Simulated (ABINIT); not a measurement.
## Phonon bands calculation, with input and output: YAu (part 2 of 4)

YAu (Pm-3m, 2 atoms in the cell); Kohn-Sham DFT of a periodic cell, LDA, HGH LDA, no spin polarisation (ABINIT 10.8.3); cutoff 380.96 eV, 8×8×8 k-mesh, cold smearing of 0.2 eV. The structure derives from an entry of the Crystallography Open Database.

Geometry of the input (Å; fractional positions):
```
3.5590  0.0000  0.0000
0.0000  3.5590  0.0000
0.0000  0.0000  3.5590
Au 0.0000  0.0000  0.0000
Y  0.5000  0.5000  0.5000
```

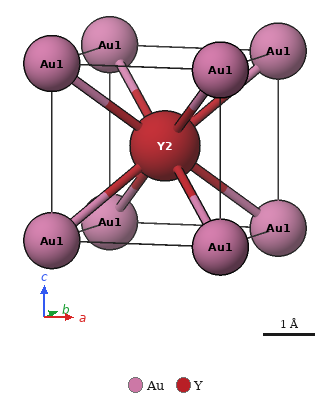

Fig. 1: The input geometry (ball-and-stick view of the cell of the calculation, seen slightly off an axis; atoms are numbered from 1 in the order of the input). An atom can appear more than once, as a periodic image.

### Output, continued
```
 Exchange-correlation functional for the present dataset will be:
  LDA: Perdew-Wang 92 LSD fit to Ceperley-Alder data - ixc=7
  J.P.Perdew and Y.Wang, PRB 45, 13244 (1992)

 Real(R)+Recip(G) space primitive vectors, cartesian coordinates (Bohr,Bohr^-1):
 R(1)=  6.7255353  0.0000000  0.0000000  G(1)=  0.1486870  0.0000000  0.0000000
 R(2)=  0.0000000  6.7255353  0.0000000  G(2)=  0.0000000  0.1486870  0.0000000
 R(3)=  0.0000000  0.0000000  6.7255353  G(3)=  0.0000000  0.0000000  0.1486870
 Unit cell volume ucvol=  3.0421496E+02 bohr^3
 Angles (23,13,12)=  9.00000000E+01  9.00000000E+01  9.00000000E+01 degrees
 setup1 : take into account q-point for computing boxcut.

 getcut: wavevector=  0.0000  0.0000  0.0000  ngfft=  24  24  24
         ecut(hartree)=     14.000   => boxcut(ratio)=   2.11863
--------------------------------------------------------------------------------

 ==>  initialize data related to q vector <==

 The list of irreducible perturbations for this q vector is:
    1)    idir= 1    ipert=   1
    2)    idir= 1    ipert=   2

================================================================================

 The perturbation idir=   2  ipert=   1 is
 symmetric of a previously calculated perturbation.
 So, its SCF calculation is not needed.

 The perturbation idir=   3  ipert=   1 is
 symmetric of a previously calculated perturbation.
 So, its SCF calculation is not needed.

 The perturbation idir=   2  ipert=   2 is
 symmetric of a previously calculated perturbation.
 So, its SCF calculation is not needed.

 The perturbation idir=   3  ipert=   2 is
 symmetric of a previously calculated perturbation.
 So, its SCF calculation is not needed.

--------------------------------------------------------------------------------
 Perturbation wavevector (in red.coord.)   0.000000  0.000000  0.000000
 Perturbation : displacement of atom   1   along direction   1
 Found     8 symmetries that leave the perturbation invariant.
 symkpt : the number of k-points, thanks to the symmetries,
 is reduced to    75 .

--------------------------------------------------------------------------------

--------------------------------------------------------------------------------

 dfpt_looppert : total number of electrons, from k and k+q
  fully or partially occupied states are    4.000000E+00 and    4.000000E+00.
 Initialisation of the first-order wave-functions :
  ireadwf=   0

--- !BeginCycle
iteration_state: {dtset: 2, }
solver: {iscf: 7, nstep: 80, nline: 4, wfoptalg: 0, }
tolerances: {tolvrs: 1.00E-10, }
...

     iter   2DEtotal(Ha)        deltaE(Ha) residm    vres2
-ETOT  1   1.4876069020359     -6.408E+00 8.091E-02 5.549E+02
 ETOT  2   1.1185397642557     -3.691E-01 4.704E-03 3.897E+01
 ETOT  3   1.0891467786781     -2.939E-02 3.978E-04 6.995E-02
 ETOT  4   1.0890939629292     -5.282E-05 5.534E-06 2.054E-04
 ETOT  5   1.0890938594347     -1.035E-07 3.501E-08 4.429E-06
 ETOT  6   1.0890938563175     -3.117E-09 2.175E-09 3.562E-08
 ETOT  7   1.0890938562998     -1.772E-11 1.668E-11 1.281E-10
 ETOT  8   1.0890938562999      8.349E-14 1.045E-12 1.889E-12

 At SCF step    8       vres2   =  1.89E-12 < tolvrs=  1.00E-10 =>converged.
================================================================================

 ----iterations are completed or convergence reached----

 Mean square residual over all n,k,spin=   33.484E-16; max=  10.454E-13

 2DEtotal=    0.1089093856E+01 Ha. Also 2DEtotal=    0.296357535819E+02 eV
    (2DErelax=   -6.8063526959E+00 Ha. 2DEnonrelax=    7.8954465522E+00 Ha)
    (  non-var. 2DEtotal :    1.0890938904E+00 Ha)

--------------------------------------------------------------------------------
 Perturbation wavevector (in red.coord.)   0.000000  0.000000  0.000000
 Perturbation : displacement of atom   2   along direction   1
 Found     8 symmetries that leave the perturbation invariant.
 symkpt : the number of k-points, thanks to the symmetries,
 is reduced to    75 .

--------------------------------------------------------------------------------

--------------------------------------------------------------------------------

 dfpt_looppert : total number of electrons, from k and k+q
  fully or partially occupied states are    4.000000E+00 and    4.000000E+00.
 Initialisation of the first-order wave-functions :
  ireadwf=   0

--- !BeginCycle
iteration_state: {dtset: 2, }
solver: {iscf: 7, nstep: 80, nline: 4, wfoptalg: 0, }
tolerances: {tolvrs: 1.00E-10, }
...

     iter   2DEtotal(Ha)        deltaE(Ha) residm    vres2
-ETOT  1   1.3642334383008     -6.700E+01 4.843E-01 4.238E+02
 ETOT  2   1.1067321458135     -2.575E-01 2.508E-03 2.076E+01
 ETOT  3   1.0909665690230     -1.577E-02 3.641E-05 3.973E-01
 ETOT  4   1.0906464197880     -3.201E-04 4.319E-06 6.106E-04
 ETOT  5   1.0906461135307     -3.063E-07 1.547E-08 1.266E-05
 ETOT  6   1.0906461063801     -7.151E-09 5.596E-10 3.396E-07
 ETOT  7   1.0906461061852     -1.949E-10 4.501E-12 2.148E-09
 ETOT  8   1.0906461061841     -1.137E-12 2.254E-13 1.998E-11

 At SCF step    8       vres2   =  2.00E-11 < tolvrs=  1.00E-10 =>converged.
================================================================================

 ----iterations are completed or convergence reached----

 Mean square residual over all n,k,spin=   39.823E-16; max=  22.542E-14

 2DEtotal=    0.1090646106E+01 Ha. Also 2DEtotal=    0.296779924531E+02 eV
    (2DErelax=   -6.7269318490E+01 Ha. 2DEnonrelax=    6.8359964596E+01 Ha)
    (  non-var. 2DEtotal :    1.0906461686E+00 Ha)

================================================================================

 ---- first-order wavefunction calculations are completed ----

 ==> Compute Derivative Database <==

  Dynamical matrix, in cartesian coordinates,
   if specified in the inputs, asr has been imposed
     j1       j2             matrix element
  dir pert dir pert     real part    imaginary part

   1    1   1    1         0.0240870789         0.0000000000
   1    1   1    2        -0.0240870789         0.0000000000

   2    1   2    1         0.0240870789         0.0000000000
   2    1   2    2        -0.0240870789         0.0000000000

   3    1   3    1         0.0240870789         0.0000000000
   3    1   3    2        -0.0240870789         0.0000000000

   1    2   1    1        -0.0240870817         0.0000000000
   1    2   1    2         0.0240870817         0.0000000000

   2    2   2    1        -0.0240870817         0.0000000000
   2    2   2    2         0.0240870817         0.0000000000

   3    2   3    1        -0.0240870817         0.0000000000
   3    2   3    2         0.0240870817         0.0000000000

  Phonon wavevector (reduced coordinates) :  0.00000  0.00000  0.00000
 Phonon energies in Hartree :
   0.000000E+00  0.000000E+00  0.000000E+00  4.644476E-04  4.644476E-04
   4.644476E-04
 Phonon frequencies in cm-1    :
   0.000000E+00  0.000000E+00  0.000000E+00  1.019345E+02  1.019345E+02
   1.019345E+02

================================================================================
== DATASET  3 ==================================================================

--- !DatasetInfo
iteration_state: {dtset: 3, }
dimensions: {natom: 2, nkpt: 512, mband: 10, nsppol: 1, nspinor: 1, nspden: 1, mpw: 772, }
cutoff_energies: {ecut:  14.0, pawecutdg:  -1.0, }
electrons: {nelect:   4.00000000E+00, charge:   0.00000000E+00, occopt:   4.00000000E+00, tsmear:   7.34986000E-03, }
meta: {optdriver: 1, rfphon: 1, }
...

 mkfilename : getwfk/=0, take file _WFK from output of DATASET   1.

 Exchange-correlation functional for the present dataset will be:
  LDA: Perdew-Wang 92 LSD fit to Ceperley-Alder data - ixc=7
  J.P.Perdew and Y.Wang, PRB 45, 13244 (1992)

 Real(R)+Recip(G) space primitive vectors, cartesian coordinates (Bohr,Bohr^-1):
 R(1)=  6.7255353  0.0000000  0.0000000  G(1)=  0.1486870  0.0000000  0.0000000
 R(2)=  0.0000000  6.7255353  0.0000000  G(2)=  0.0000000  0.1486870  0.0000000
 R(3)=  0.0000000  0.0000000  6.7255353  G(3)=  0.0000000  0.0000000  0.1486870
 Unit cell volume ucvol=  3.0421496E+02 bohr^3
 Angles (23,13,12)=  9.00000000E+01  9.00000000E+01  9.00000000E+01 degrees
 setup1 : take into account q-point for computing boxcut.

 getcut: wavevector=  0.5000  0.0000  0.0000  ngfft=  24  24  24
         ecut(hartree)=     14.000   => boxcut(ratio)=   2.03035
--------------------------------------------------------------------------------

 ==>  initialize data related to q vector <==

 The list of irreducible perturbations for this q vector is:
    1)    idir= 1    ipert=   1
    2)    idir= 2    ipert=   1
    3)    idir= 1    ipert=   2
    4)    idir= 2    ipert=   2

================================================================================

 The perturbation idir=   3  ipert=   1 is
 symmetric of a previously calculated perturbation.
 So, its SCF calculation is not needed.

 The perturbation idir=   3  ipert=   2 is
 symmetric of a previously calculated perturbation.
 So, its SCF calculation is not needed.

--------------------------------------------------------------------------------
 Perturbation wavevector (in red.coord.)   0.500000  0.000000  0.000000
 Perturbation : displacement of atom   1   along direction   1
 Found     8 symmetries that leave the perturbation invariant.
 symkpt : the number of k-points, thanks to the symmetries,
 is reduced to   120 .

--------------------------------------------------------------------------------

--------------------------------------------------------------------------------

 dfpt_looppert : total number of electrons, from k and k+q
  fully or partially occupied states are    4.000000E+00 and    4.000000E+00.
 Initialisation of the first-order wave-functions :
  ireadwf=   0

--- !BeginCycle
iteration_state: {dtset: 3, }
solver: {iscf: 7, nstep: 80, nline: 4, wfoptalg: 0, }
tolerances: {tolvrs: 1.00E-10, }
...

     iter   2DEtotal(Ha)        deltaE(Ha) residm    vres2
-ETOT  1   97.927111317109      8.797E+01 1.525E-01 2.761E+05
 ETOT  2   1.9981968569910     -9.593E+01 8.983E-02 6.489E+03
 ETOT  3 -0.30824035699969     -2.306E+00 1.151E-03 3.967E+00
 ETOT  4 -0.31057689079756     -2.337E-03 4.854E-05 1.191E-01
 ETOT  5 -0.31062787603936     -5.099E-05 1.264E-06 2.503E-04
 ETOT  6 -0.31062803343553     -1.574E-07 1.421E-08 2.236E-05
 ETOT  7 -0.31062804355597     -1.012E-08 2.545E-10 2.258E-07
 ETOT  8 -0.31062804366345     -1.075E-10 4.566E-12 7.990E-10
 ETOT  9 -0.31062804366388     -4.370E-13 1.117E-13 1.861E-11

 At SCF step    9       vres2   =  1.86E-11 < tolvrs=  1.00E-10 =>converged.
================================================================================

 ----iterations are completed or convergence reached----

 Mean square residual over all n,k,spin=   81.066E-17; max=  11.166E-14

 2DEtotal=   -0.3106280437E+00 Ha. Also 2DEtotal=   -0.845261967497E+01 eV
    (2DErelax=   -1.0269290780E+01 Ha. 2DEnonrelax=    9.9586627367E+00 Ha)
    (  non-var. 2DEtotal :   -3.1062794652E-01 Ha)

--------------------------------------------------------------------------------
 Perturbation wavevector (in red.coord.)   0.500000  0.000000  0.000000
 Perturbation : displacement of atom   1   along direction   2
 Found     2 symmetries that leave the perturbation invariant.
 symkpt : the number of k-points, thanks to the symmetries,
 is reduced to   320 .

--------------------------------------------------------------------------------

--------------------------------------------------------------------------------

 dfpt_looppert : total number of electrons, from k and k+q
  fully or partially occupied states are    4.000000E+00 and    4.000000E+00.
 Initialisation of the first-order wave-functions :
  ireadwf=   0

--- !BeginCycle
iteration_state: {dtset: 3, }
solver: {iscf: 7, nstep: 80, nline: 4, wfoptalg: 0, }
tolerances: {tolvrs: 1.00E-10, }
...

     iter   2DEtotal(Ha)        deltaE(Ha) residm    vres2
-ETOT  1   1.6151940077949     -6.183E+00 8.249E-02 2.302E+02
 ETOT  2   1.4936187585304     -1.216E-01 5.982E-03 1.614E+01
 ETOT  3   1.4823393605497     -1.128E-02 7.751E-04 1.206E-01
 ETOT  4   1.4822424003709     -9.696E-05 2.948E-05 5.307E-04
 ETOT  5   1.4822420835895     -3.168E-07 1.577E-07 6.874E-06
 ETOT  6   1.4822420776658     -5.924E-09 9.865E-09 1.068E-07
 ETOT  7   1.4822420775524     -1.133E-10 7.742E-11 8.016E-10
 ETOT  8   1.4822420775517     -7.141E-13 5.297E-12 3.678E-12

 At SCF step    8       vres2   =  3.68E-12 < tolvrs=  1.00E-10 =>converged.
================================================================================

 ----iterations are completed or convergence reached----

 Mean square residual over all n,k,spin=   76.914E-16; max=  52.972E-13

 2DEtotal=    0.1482242078E+01 Ha. Also 2DEtotal=    0.403338616823E+02 eV
    (2DErelax=   -6.3158246696E+00 Ha. 2DEnonrelax=    7.7980667471E+00 Ha)
    (  non-var. 2DEtotal :    1.4822420706E+00 Ha)

--------------------------------------------------------------------------------
 Perturbation wavevector (in red.coord.)   0.500000  0.000000  0.000000
 Perturbation : displacement of atom   2   along direction   1
 Found     8 symmetries that leave the perturbation invariant.
 symkpt : the number of k-points, thanks to the symmetries,
 is reduced to   120 .

--------------------------------------------------------------------------------

--------------------------------------------------------------------------------

 dfpt_looppert : total number of electrons, from k and k+q
  fully or partially occupied states are    4.000000E+00 and    4.000000E+00.
 Initialisation of the first-order wave-functions :
  ireadwf=   0

--- !BeginCycle
iteration_state: {dtset: 3, }
solver: {iscf: 7, nstep: 80, nline: 4, wfoptalg: 0, }
tolerances: {tolvrs: 1.00E-10, }
...

     iter   2DEtotal(Ha)        deltaE(Ha) residm    vres2
-ETOT  1   140.21977453147      5.329E+01 2.309E+00 4.295E+05
 ETOT  2   9.4380900239331     -1.308E+02 4.304E-01 2.012E+04
 ETOT  3   3.1714416992379     -6.267E+00 4.713E-02 3.890E+01
 ETOT  4   3.1595743957966     -1.187E-02 4.186E-04 6.062E-01
 ETOT  5   3.1593532042796     -2.212E-04 3.296E-05 2.583E-03
 ETOT  6   3.1593516472201     -1.557E-06 1.880E-07 3.685E-05
 ETOT  7   3.1593516240438     -2.318E-08 1.581E-08 3.156E-07
 ETOT  8   3.1593516238456     -1.982E-10 1.655E-10 3.536E-09
 ETOT  9   3.1593516238423     -3.268E-12 8.606E-12 3.310E-11

 At SCF step    9       vres2   =  3.31E-11 < tolvrs=  1.00E-10 =>converged.
================================================================================

 ----iterations are completed or convergence reached----

 Mean square residual over all n,k,spin=   13.557E-15; max=  86.058E-13

 2DEtotal=    0.3159351624E+01 Ha. Also 2DEtotal=    0.859703373232E+02 eV
    (2DErelax=   -8.3769558633E+01 Ha. 2DEnonrelax=    8.6928910257E+01 Ha)
    (  non-var. 2DEtotal :    3.1593515138E+00 Ha)

--------------------------------------------------------------------------------
 Perturbation wavevector (in red.coord.)   0.500000  0.000000  0.000000
 Perturbation : displacement of atom   2   along direction   2
 Found     2 symmetries that leave the perturbation invariant.
 symkpt : the number of k-points, thanks to the symmetries,
 is reduced to   320 .

--------------------------------------------------------------------------------

--------------------------------------------------------------------------------

 dfpt_looppert : total number of electrons, from k and k+q
  fully or partially occupied states are    4.000000E+00 and    4.000000E+00.
 Initialisation of the first-order wave-functions :
  ireadwf=   0

--- !BeginCycle
iteration_state: {dtset: 3, }
solver: {iscf: 7, nstep: 80, nline: 4, wfoptalg: 0, }
tolerances: {tolvrs: 1.00E-10, }
...

     iter   2DEtotal(Ha)        deltaE(Ha) residm    vres2
-ETOT  1   1.1623110896817     -6.632E+01 1.219E+00 1.645E+02
 ETOT  2   1.1131943662342     -4.912E-02 1.098E-02 3.752E+00
 ETOT  3   1.1114621953333     -1.732E-03 2.336E-05 1.072E-01
 ETOT  4   1.1113791343671     -8.306E-05 8.122E-07 9.324E-04
 ETOT  5   1.1113784307019     -7.037E-07 5.070E-09 5.061E-06
 ETOT  6   1.1113784280534     -2.649E-09 8.765E-11 5.716E-08
 ETOT  7   1.1113784280210     -3.239E-11 2.203E-12 7.388E-10
 ETOT  8   1.1113784280204     -5.684E-13 3.071E-14 5.001E-12
```

The ABINIT run behind this took 6.7 min (wall time) on one thread of Intel Xeon Platinum 8488C (Sapphire Rapids). The host was shared, so the time is rough.
